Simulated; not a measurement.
```xyz
8
Lattice="3.0584 0.0000 0.0000 -1.5292 2.6487 0.0000 0.0000 0.0000 10.0121" Properties=species:S:1:pos:R:3 pbc="T T T"
Si    1.5292    0.8829    9.3897
Si    0.0000    1.7658    4.3837
Si    0.0000    0.0000    6.8873
Si    0.0000    0.0000    1.8813
C     1.5292    0.8829    7.5072
C     0.0000    1.7658    2.5011
C     0.0000    0.0000    5.0106
C     0.0000    0.0000    0.0045
```

Space group P6₃mc; a cell that goes back to a database of computed crystals (as listed there, or changed since), not necessarily the ambient phase.

Theory: DFT LDA, scalar-relativistic, plane waves, PAW.

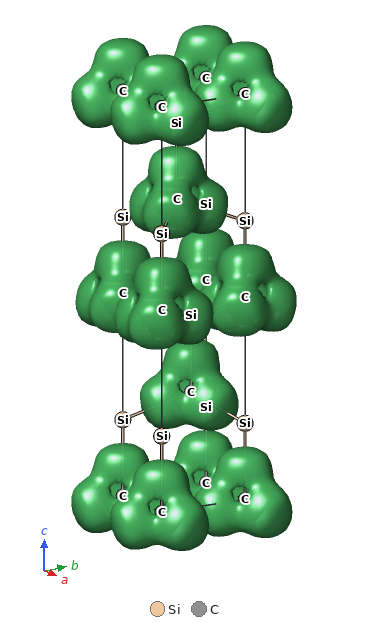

SiC. Isosurface of the electron localisation function at 0.7 (green), seen slightly off an axis. Core shells and regions of very low density are left out. Sticks mark near contacts.

Q: Identify the bonds, lone pairs and shells in this picture.

A: The surface consists of four regions on C in which the atom's valence shell and bonds are merged, counted in one cell of 8 atoms. Regions shared between cells count once. Profiles from the grid: Si–C (1.87 Å): the ELF peaks at about 0.95 between the atoms: a shared electron pair.

Q: Does the calculation give a band gap?

A: It is gapped, with a Kohn–Sham gap of 2.2 eV on the k-point mesh, an upper bound to the gap of this method.

Timing: the LDA cell relaxation behind this (8 atoms in its input) took 6 s (wall time) on 8 threads of Arm Neoverse V1, with a peak memory of 0.43 GiB. Launch command: `dft run input.yaml --threads 8 --pin off --max-ram 20480MiB --backend cpu --events-out ev --progress --plain --runs-dir out`. The host was shared with other jobs. The program was a development build.
